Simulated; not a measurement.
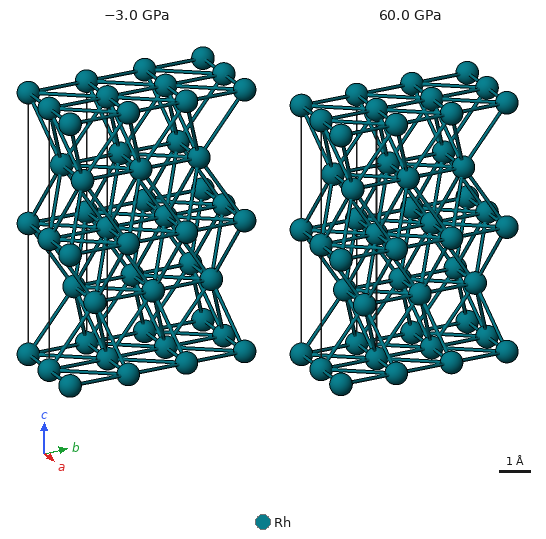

Crystalline Rh (set up in P6_3/mmc), relaxed (cell and atoms) at several target pressures. The picture shows the first and the last member. Style: ball-and-stick. Shown: the cell of the calculation, repeated 2 × 3 × 1 with one cell outlined, slightly off an axis.

Computed with an electronic-structure code: DFT PBEsol, scalar-relativistic, plane waves, PAW. Settings: plane-wave cutoff 420 eV; k-point mesh 18 × 18 × 6; occupations gaussian; smearing width 0.1 eV; no spin polarisation; cell and atoms relaxed; force threshold 0.008 eV/Å.

```tsv
pressure (GPa)	volume (Å³/atom)	a (Å)	c (Å)
−3.0	13.668	2.685	8.757
0.0	13.525	2.675	8.727
3.0	13.391	2.667	8.698
8.0	?	?	?
15.0	12.925	2.635	8.597
30.0	12.453	2.603	8.492
60.0	11.732	2.551	8.327
```

Fill in the missing row.

Answer. Murnaghan's form V = V₀(1 + B′P/B₀)^(−1/B′), with V₀ = 13.525 Å³ from the row at zero pressure, fits the other rows with B₀ = 297 GPa and B′ = 4.69 (largest miss 0.002 Å³). At 8.0 GPa it gives 13.525 × (1 + 4.69 × 8.0/297)^(−1/4.69) = 13.186 Å³ per atom. The calculation gives 13.185 Å³/atom (a = 2.653 Å, c = 8.654 Å). The estimate is 0.001 Å³/atom too high. From the first member to the last: Rh–Rh 2.685 → 2.551 Å.

The whole series:

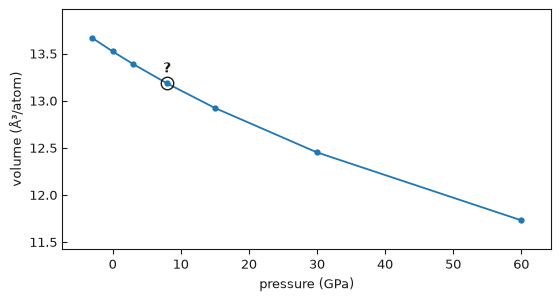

Whether another phase lies lower wasn't checked.

Cost: 7 of the runs behind this (inputs of 4 atoms) took 59 s to 2.5 min of wall time each (median 1.8 min), on one thread of AMD EPYC (Zen 3) or Arm Neoverse V2. Among them: PBEsol cell relaxation, 59 s. Launch command: `dft run input.yaml --threads 1 --pin off --max-ram 2560MiB --backend cpu --events-out ev --progress --plain --runs-dir out`. The hosts were shared with other jobs. The program was a development build.
